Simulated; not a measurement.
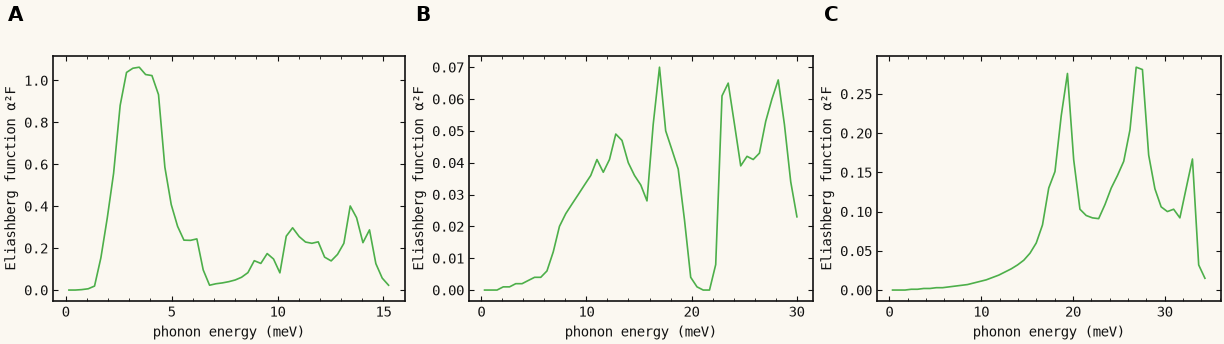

Each panel shows the Eliashberg function α²F against phonon energy for one of these solids: CdTe, Fm-3m (No. 225), 27.0 Å³/atom; CuPd, Pm-3m (No. 221), 13.0 Å³/atom; NbW, Cmmm (No. 65), 16.4 Å³/atom.

Computed with an electronic-structure code: plane-wave density functional theory, PAW datasets, Methfessel-Paxton smearing 0.2 eV: Eliashberg function alpha2F from a displaced supercell, averaged over each step of the axis. Level: PBEsol, no spin polarisation.

Question: Which panel belongs to which solid?

Answer: A is CdTe (Eliashberg function α²F from 0.000 to 1.063); B is CuPd (Eliashberg function α²F from 0.000 to 0.070); C is NbW (Eliashberg function α²F from 0.000 to 0.284).

For CdTe, limits of the calculation: no spin-orbit coupling, which matters for these elements; not converged in the fine mesh; small supercell, couplings not converged in it.

For CuPd, limits of the calculation: not converged in the fine mesh; small supercell, couplings not converged in it.

For NbW, limits of the calculation: no spin-orbit coupling, which matters for these elements; not converged in the fine mesh; small supercell, couplings not converged in it.

Timing: 3 timed runs behind this (PBEsol phonon) took 84 s to 2.7 min of wall time each, on 8 threads of various AMD EPYC, Arm Neoverse and Intel Xeon processors. Launch command: `dft run input.yaml --threads 8 --pin off --max-ram 15360MiB --backend cpu --events-out ev --progress --plain --runs-dir out`. The hosts were shared, so the times are rough. The program was a development build.
